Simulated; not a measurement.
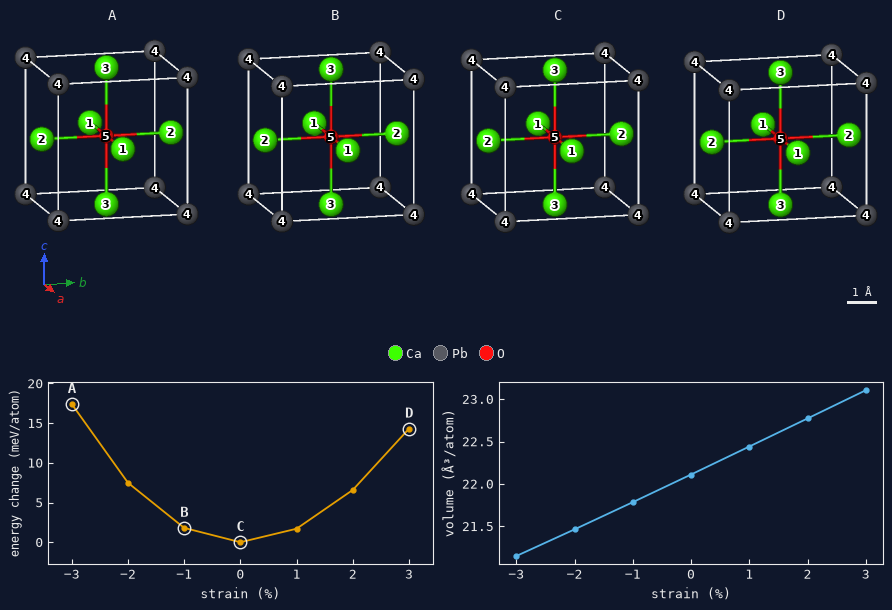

Members of a series of calculations on a crystal of Ca3PbO (set up in Pm-3m), marked on the first curve. Style: ball-and-stick. Shown: the cell of the calculation, slightly off an axis.

These are results of DFT PBEsol, scalar-relativistic, plane waves, PAW, not measurements. Settings: plane-wave cutoff 420 eV; k-point mesh 8 × 8 × 8; occupations gaussian; smearing width 0.1 eV; no spin polarisation.

**Which kind of strain is it, and how does the structure respond?**

Biaxial strain in the a–b plane, c and atoms relaxed. A (strain −3.0 %): energy change 17.4 meV/atom, volume 21.15 Å³ per atom. B (strain −1.0 %): energy change 1.8 meV/atom, volume 21.78 Å³ per atom. C (strain 0.0 %): energy change 0.0 meV/atom, volume 22.11 Å³ per atom. D (strain 3.0 %): energy change 14.3 meV/atom, volume 23.10 Å³ per atom. The rest compares A with D. The volume changes by +9.2 %, with a = b 4.655 → 4.943 Å (+6.2 %), c 4.879 → 4.727 Å (−3.1 %). Near-neighbour distances before and after: Ca–O 2.328 → 2.472 Å, Ca–O 2.440 → 2.364 Å.

Wall-clock times with 5 atoms in the input, where recorded: PBEsol single point, 7.7 s; PBEsol cell relaxation (6 runs), 45 to 62 s each. They ran on one thread of Arm Neoverse V1. This isn't a like-for-like benchmark. The hosts were shared, so the times are rough. The program was a development build.
